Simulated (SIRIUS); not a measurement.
System: MoS₂, space group P-6m2 (No. 187).

Starting cell:
```
CELL_PARAMETERS angstrom
3.18413 0.00000 0.00000
-1.59206 2.75753 0.00000
0.00000 0.00000 17.33460
ATOMIC_POSITIONS crystal
Mo 0.00000 0.00000 0.00000
S 0.33333 0.66667 0.91051
S 0.33333 0.66667 0.08949
```

Calculation (SIRIUS 7.12.0): all-electron LAPW DFT, no spin polarisation; energies at scaled volumes of the given cell, shape and fractions fixed, counted from the fit's minimum, third-order Birch-Murnaghan fit. Level: PBEsol.

```csv
setting,value
k mesh,10×10×2
occupations,Fermi–Dirac
smearing width,0.05 eV
potentials,all electron FP LAPW
program settings,"basis apw+lo standard, gk cutoff 3.83 1/bohr, pw cutoff 20 1/bohr"
```

Predict the energy against volume. The volume takes the values 47.69, 48.71, 49.72, 50.73, 51.75, 52.76, 53.78 Å³/atom.

A third-order Birch–Murnaghan fit gives V0 = 49.62 Å³/atom, B0 = 54.8 GPa and B′ = 4.4. The energy is 13.86 meV/atom at volume 47.69 Å³/atom and 51.45 meV/atom at 53.78 Å³/atom; the lowest computed point is at volume 49.72 Å³/atom (0.02 meV/atom), and no other minimum shows.

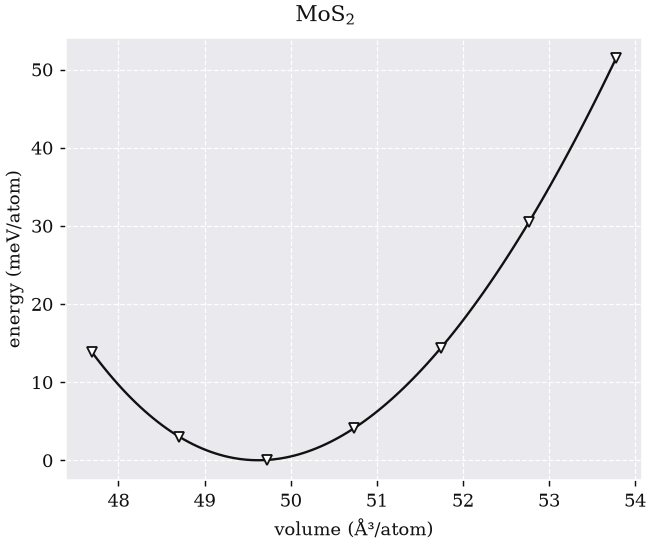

Note: the atomic fractions, and in a volume scan the shape, are frozen while scaling, which makes layered, chain and framework solids too stiff.

Run time: the PBEsol equation of state behind this (3 atoms in its input) took 57 min on 2 threads of Intel Xeon at 2.5 GHz (Skylake/Cascade Lake). The host was shared with other jobs, which can slow a run.
